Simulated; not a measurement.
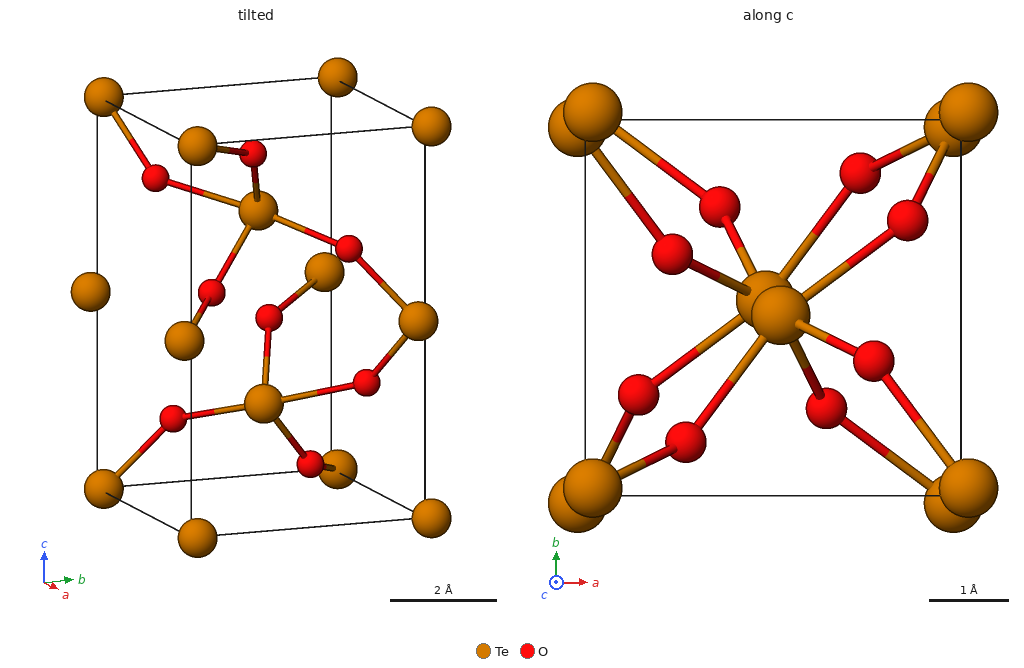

The structure above is drawn in ball-and-stick style and viewed slightly off an axis and along the c axis. The box is the conventional unit cell; atoms on or close to its faces, edges and corners are drawn wherever they repeat. Cell: a = 4.80 Å, b = 4.80 Å, c = 7.63 Å, α = 90.00°, β = 90.00°, γ = 90.00°.

Shown is a structure as deposited in the Crystallography Open Database, as it stood before any relaxation. A calculation with the program used it as input.

Question: In words:

Answer: Its composition is TeO₂. The atoms follow space group P4_12_12 (No. 92); the Bravais lattice is primitive tetragonal. Content of the cell: 4 Te, 8 O (Z = 4). The neighbours of Te are four O at about 1.9 to 2.1 Å. Each O atom is coordinated by two Te in a bent arrangement at about 1.9 to 2.1 Å. The bonds build a three-dimensional framework.

Electronic-structure method: unnamed code, DFT, PAW plane waves, r2SCAN. Parameters: plane waves to 500 eV, a 6×6×4 sampling of the Brillouin zone, Gaussian smearing of 0.034 eV, no spin polarisation.

Question: Predict the gap.

Answer: An insulator at this level, with a gap of 3.36 eV on the k-mesh.

Question: What net charge does each kind of atom have (Bader)?

Answer: Te +2.47 e; O -1.24 e.

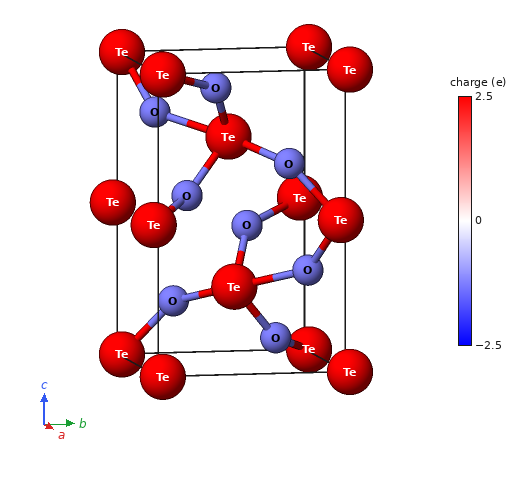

The atoms coloured by those charges. The run's cell of 12 atoms is drawn.

Question: Does the calculation find this structure at rest?

Answer: No. The largest force is 1.15 eV/Å, on Te. The pressure is -1.4 GPa, so the cell would contract.

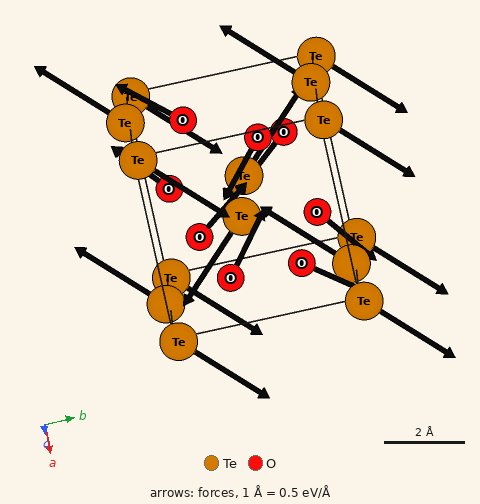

The forces as arrows. The run's cell of 12 atoms is drawn.

The run behind this (12 atoms in its input) took 3.4 min (wall time) on one thread (processor not recorded). The program was a development build.
